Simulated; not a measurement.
A series of calculations on Ge2Pt

## 1. Relaxation

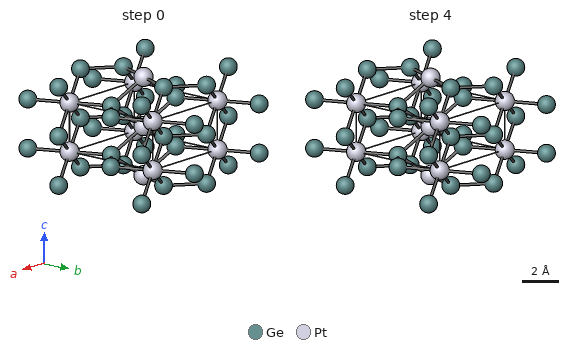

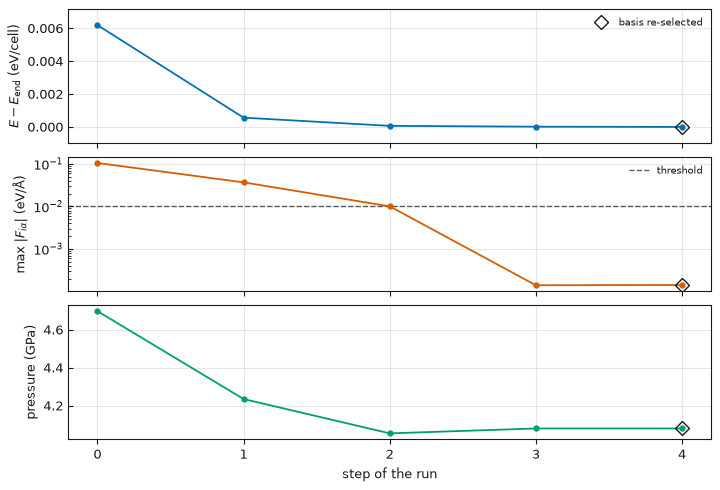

First and last geometry of a relaxation of solid Ge2Pt (set up in Pnnm), with the history of the run. A ball-and-stick model of the cell of the calculation, seen from a free direction.

Case: volume × 0.97, shape and atoms relaxed.

Computed with DFT PBEsol, scalar-relativistic, plane waves, PAW. (plane-wave cutoff 420 eV; k-point mesh 6 × 6 × 12; occupations gaussian; smearing width 0.1 eV; no spin polarisation; cell relaxed at fixed volume; force threshold 0.01 eV/Å; at most 30 steps)

Question: Did the run converge, and what did it change?

Answer: It converged. The energy falls by 6.2 meV per cell of the calculation in 3 accepted moves (4 points after the start). The largest force component goes from 0.11 to 0.00014 eV/Å. The pressure goes from 4.70 to 4.08 GPa. At 1 point the geometry stayed and the basis and grid were re-selected for the new cell (energy shift of less than 0.05 meV per cell of the calculation at most each time). The largest moves relative to the cell, 0.014 Å, are those of Ge atoms. Pt stays in place. The drawn cell changes at constant volume: a 5.717 → 5.746 Å (+0.5 %), b 6.146 → 6.172 Å (+0.4 %), c 2.890 → 2.864 Å (−0.9 %). Near-neighbour distances that change, for instance: Ge–Pt 2.517 → 2.529 Å, Ge–Ge 2.477 → 2.470 Å. The space group stays Pnnm (No. 58). The run took 2.9 min on 1 thread of Arm Neoverse V2, on a shared host, peak memory 0.69 GiB.

```json
{"step": "0", "E − E(0), meV/atom": "0.00", "largest force component, eV/Å": "0.1058", "pressure, GPa": "4.70", "note": ""}
{"step": "1", "E − E(0), meV/atom": "-0.94", "largest force component, eV/Å": "0.0370", "pressure, GPa": "4.23", "note": ""}
{"step": "2", "E − E(0), meV/atom": "-1.02", "largest force component, eV/Å": "0.0101", "pressure, GPa": "4.05", "note": ""}
{"step": "3", "E − E(0), meV/atom": "-1.03", "largest force component, eV/Å": "0.0001", "pressure, GPa": "4.08", "note": ""}
{"step": "4", "E − E(0), meV/atom": "-1.03", "largest force component, eV/Å": "0.0001", "pressure, GPa": "4.08", "note": "same geometry, new basis"}
```

## 2. Relaxation

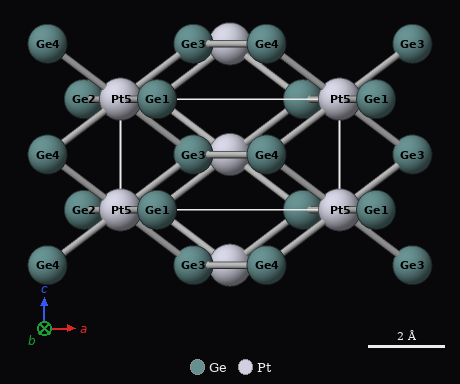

A crystal of Ge2Pt (set up in Pnnm), before the relaxation. The picture is a ball-and-stick view of the cell of the calculation, seen along the b axis.

Case: volume × 1.03, shape and atoms relaxed.

Level of theory: DFT PBEsol, scalar-relativistic, plane waves, PAW.

Input file:
```yaml
crystal:
  lattice:
    - [5.8321433261, 0.0, 0.0]
    - [0.0, 6.2706778481, 0.0]
    - [0.0, 0.0, 2.9483292031]
  atoms:
    - { symbol: Ge, position: [0.1670572881, 0.6283433966, 0.0] }
    - { symbol: Ge, position: [0.8329427119, 0.3716566034, 0.0] }
    - { symbol: Ge, position: [0.3329427119, 0.1283433966, 0.5] }
    - { symbol: Ge, position: [0.6670572881, 0.8716566034, 0.5] }
    - { symbol: Pt, position: [0.0, 0.0, 0.0] }
    - { symbol: Pt, position: [0.5, 0.5, 0.5] }
basis:
  ecutwfc: 420
kpoints:
  mp_grid: { grid: [6, 6, 12] }
hamiltonian:
  xc: pbesol
scf:
  occupations: { method: gaussian, width: 0.1 }
output:
  forces: true
  stress: true
  eigenvalues: true
relax:
  adjacent_minimum: "off"
  f_tol: 0.01
  max_steps: 30
  cell: { stress_tol: 0.1, fix: [volume] }
```

Command:
```bash
dft run input.yaml --threads 1 --pin off --max-ram 2560MiB --backend cpu --events-out ev --progress --plain --runs-dir out
```

Q: What does the optimiser find from here?

A: The largest moves relative to the cell, 0.017 Å, are those of Ge1, Ge2, Ge3 and Ge4. Ge3 goes roughly along [−3 −1 0]. Pt stays in place. The drawn cell changes at constant volume: a 5.832 → 5.798 Å (−0.6 %), b 6.271 → 6.240 Å (−0.5 %), c 2.948 → 2.981 Å (+1.1 %). Among the contacts that change: Ge1–Pt6 2.567 → 2.553 Å, Ge1–Ge2 2.527 → 2.534 Å. The space group stays Pnnm (No. 58). The energy falls by 1.0 meV per atom in 2 accepted moves (3 points after the start). The largest force component goes from 0.091 to 0.0058 eV/Å. Pressure: −3.92 GPa at the start and −3.31 GPa at the end. At 1 point the geometry stayed and the basis and grid were re-selected for the new cell (energy shift of less than 0.05 meV per atom at most each time).

Step by step:

| step | E − E(0), meV/atom | largest force component, eV/Å | pressure, GPa | note |
| --- | --- | --- | --- | --- |
| 0 | 0.00 | 0.0907 | -3.92 |  |
| 1 | -0.87 | 0.0296 | -3.53 |  |
| 2 | -1.00 | 0.0058 | -3.31 |  |
| 3 | -1.00 | 0.0058 | -3.31 | same geometry, new basis |

The end point in the same view:

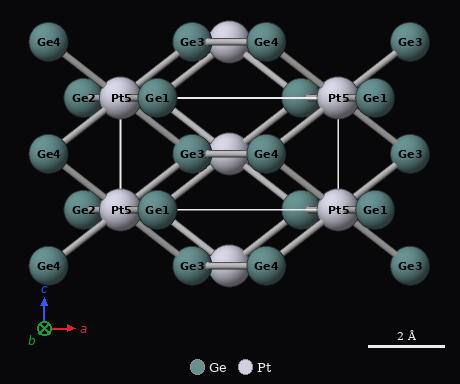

## 3. A change

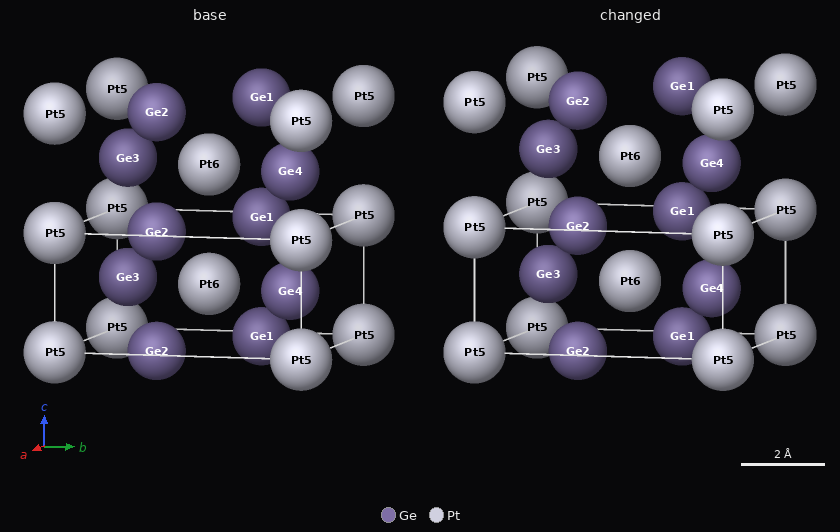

Left: a crystal of Ge$_{2}$Pt (set up in Pnnm). Right: the same structure after one change, at the same scale. A spheres-only model of the cell of the calculation, repeated 1 × 1 × 2 with one cell outlined, seen slightly off an axis.

These are results of DFT PBEsol, scalar-relativistic, plane waves, PAW, not measurements. Set-up: plane-wave cutoff 420 eV; k-point mesh 6 × 6 × 12; occupations gaussian; smearing width 0.1 eV; no spin polarisation.

**What was changed?**

The volume is changed by +6.0 %. The cell's shape and the atoms are relaxed at that volume.

**And its effect?**

The energy rises by 20.5 meV per atom. Pressure: 0.0 GPa before, −5.7 GPa after. The volume changes by +6.0 %, with a 5.775 → 5.794 Å (+0.3 %), b 6.209 → 6.259 Å (+0.8 %), c 2.919 → 3.060 Å (+4.8 %). The largest moves relative to the cell, 0.037 Å, are those of Ge1, Ge2, Ge3 and Ge4. Ge1 goes roughly along +a. Pt stays in place. Near-neighbour distances before and after: Ge–Ge 2.503 → 2.565 Å, Ge–Pt 2.501 → 2.539 Å, Ge–Pt 2.542 → 2.561 Å. The space group stays Pnnm (No. 58).
